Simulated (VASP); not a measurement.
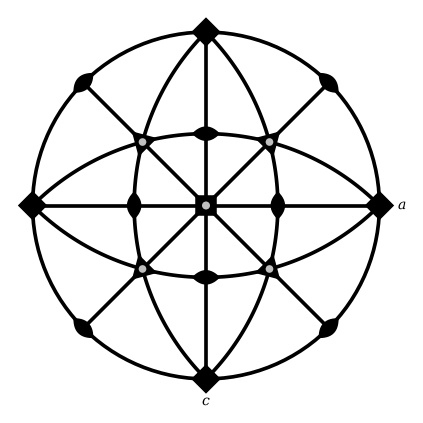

Stereographic projection: heavy lines are mirror planes (a heavy rim: a mirror in the plane of the page); lens, triangle, square and hexagon are 2-, 3-, 4- and 6-fold axes, a lens in an open square is −4, a triangle in an open hexagon −6; thin dashed diameters join the ends of axes that lie in the page; a small open circle marks inversion. The b axis points at the viewer. Computed from the symmetry operations of a computed or model structure of composition AlCu3.

> Which point group is this?

m-3m (Oh), order 48, cubic system: three fourfold axes, four threefold axes, six twofold axes, nine mirror planes, an inversion centre.

> Can such a crystal be piezoelectric, pyroelectric or chiral?

It is centrosymmetric, so neither piezoelectric nor pyroelectric; it is not chiral.

The PBE single point behind this (4 atoms in its input) needed 21 s of wall time on one MPI rank of Intel Xeon 6975P-C (Granite Rapids). Launch command: `mpirun -np 1 vasp_std > vasp.out`. The host was shared with other jobs, which can slow a run.
